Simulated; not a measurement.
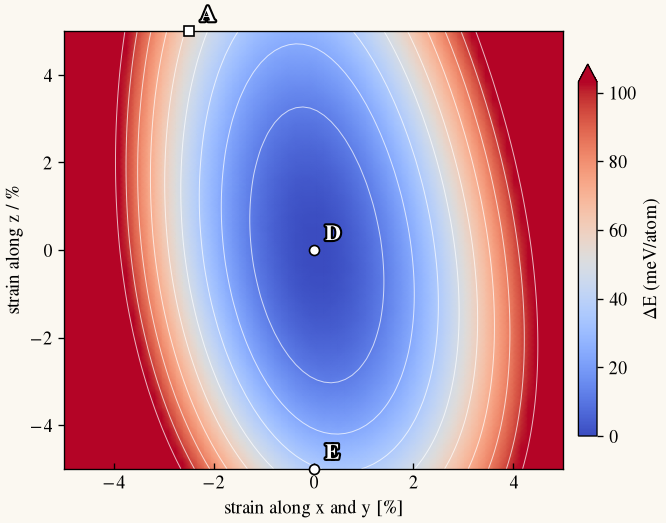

Ta₂O₅ (Pmmm, No. 47; 7 atoms in the cell). 
- The cell is strained homogeneously, by one strain along x and y and another along z, with fractional coordinates fixed (x along [1 0 0], z along [0 0 1] of the conventional cell).
- The first coordinate is: strain along x and y; the second: strain along z.
- Grid: 5 × 5 points.
- All energies are given in meV/atom relative to the lowest grid point.
- Theory: DFT r2SCAN, scalar-relativistic, plane waves, PAW. Settings: cutoff 500 eV, k-mesh 8×8×4 in the order of the run's cell vectors, gaussian smearing 0.05 eV, no spin polarisation.

The picture shows a smooth colour map with a few white contour lines, one colour for all values above the top of the scale, lettered points. Between grid points the surface is interpolated.

Question: Rank the lettered points by energy, lowest first.

Answer: D (0 meV/atom), E (37 meV/atom), A (58 meV/atom).
